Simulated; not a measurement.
```xyz
4
Lattice="3.4358 0.0000 0.0000 0.0000 3.4358 0.0000 0.0000 0.0000 3.4358" Properties=species:S:1:pos:R:3 pbc="T T T"
Fe    0.0000    0.0000    0.0000
Co    1.7179    1.7179    0.0000
Co    1.7179    0.0000    1.7179
Co    0.0000    1.7179    1.7179
```

Space group Pm-3m; a cell that goes back to a database of computed crystals (as listed there, or changed since), not necessarily the ambient phase; spin-polarised.

Computed with DFT LDA, scalar-relativistic, plane waves, PAW.

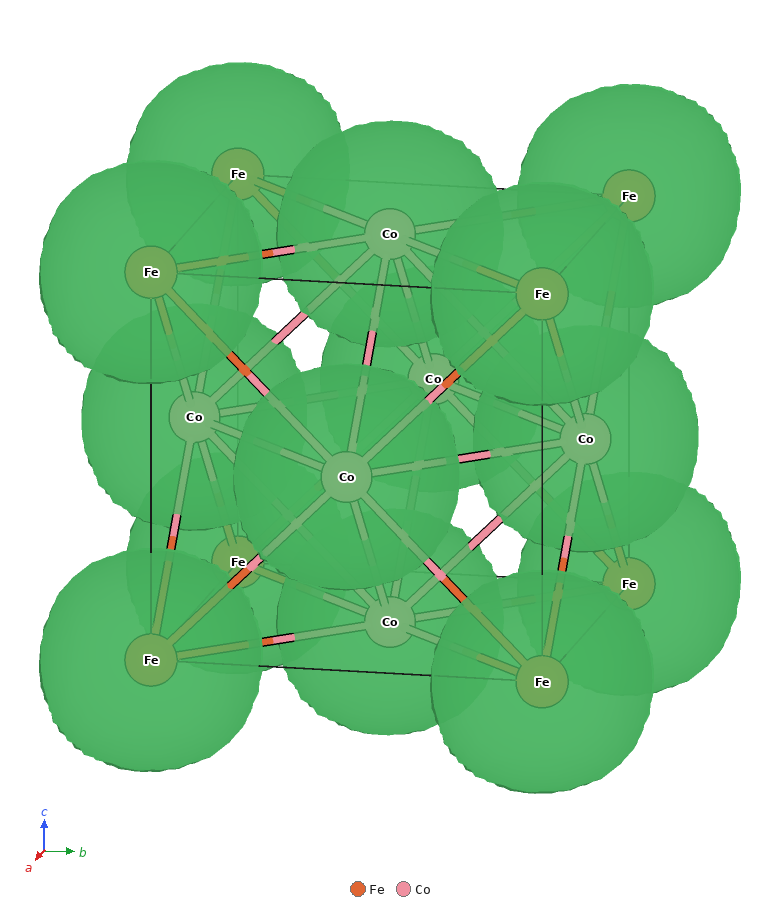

FeCo3. Isosurface of the valence electron density at 0.5 e/Å³ (green), seen slightly off an axis. Sticks mark near contacts.

Core electrons are frozen (PAW), and the valence fields are smoothed inside the atomic spheres.

Q: What does this surface tell about the bonding?

A: At this value the density breaks into separate islands; it holds about 85 % of the electrons treated as valence (semicore included). It bridges none of the near contacts. It is pinched off along the sampled Fe–Co (2.43 Å) and Co–Co (2.43 Å) contacts. On the grid the lowest density along these lines, outside the cores, is 0.38 e/Å³ (Fe–Co, 2.43 Å) and 0.38 e/Å³ (Co–Co, 2.43 Å).

The LDA cell relaxation behind this (4 atoms in its input) took 63 s of wall time on 2 threads of virtual AMD Turin (Zen 5), with a peak memory of 0.59 GiB. Command: `dft run input.yaml --threads 2 --pin off --max-ram 6144MiB --backend cpu --events-out ev --progress --plain --runs-dir out`. The host was shared with other jobs. The program was a development build.
